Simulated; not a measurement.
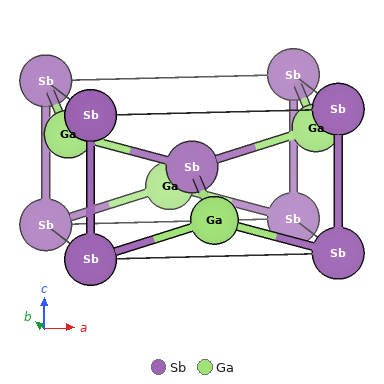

System: GaSb, space group I-4m2 (No. 119). The picture shows the conventional cell.

The given structure:
```
Sb Ga
1.0
    -2.75343    2.75343    1.59071
     2.75343   -2.75343    1.59071
     2.75343    2.75343   -1.59071
Sb Ga
1 1
Direct
  0.00000 0.00000 0.00000
  0.75000 0.25000 0.50000
```

Computed with an electronic-structure code: plane-wave DFT, no spin polarisation; energies at scaled volumes of the given cell, shape and fractions fixed, counted from the fit's minimum, third-order Birch-Murnaghan fit. Level: PBE.

```tsv
setting	value
k mesh	10×10×10
occupations	Fermi–Dirac
smearing width	0.05 eV
potentials	built-in PAW
wave cutoff	420 eV
density cutoff	1680 eV
```

Predict the energy and pressure against volume. The volume takes the values 22.67, 23.15, 23.64, 24.12, 24.60, 25.08, 25.57 Å³/atom.

A third-order Birch–Murnaghan fit gives V0 = 24.19 Å³/atom, B0 = 51.9 GPa and B′ = 4.7. The energy is 17.41 meV/atom at volume 22.67 Å³/atom and 11.45 meV/atom at 25.57 Å³/atom; the lowest computed point is at volume 24.12 Å³/atom (0.03 meV/atom). The pressure falls from 3.91 GPa at volume 22.67 Å³/atom to −2.52 GPa at 25.57 Å³/atom, and changes sign near 24.19 Å³/atom.

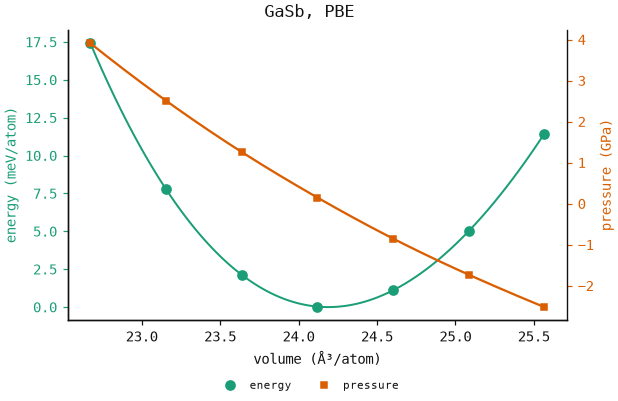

Limits of the calculation: the atomic fractions, and in a volume scan the shape, are frozen while scaling, which makes layered, chain and framework solids too stiff.

The PBE equation of state behind this (2 atoms in its input) needed 38 s (wall time) on 2 threads of Arm Neoverse V1. The host was shared with other jobs. The program was a development build.
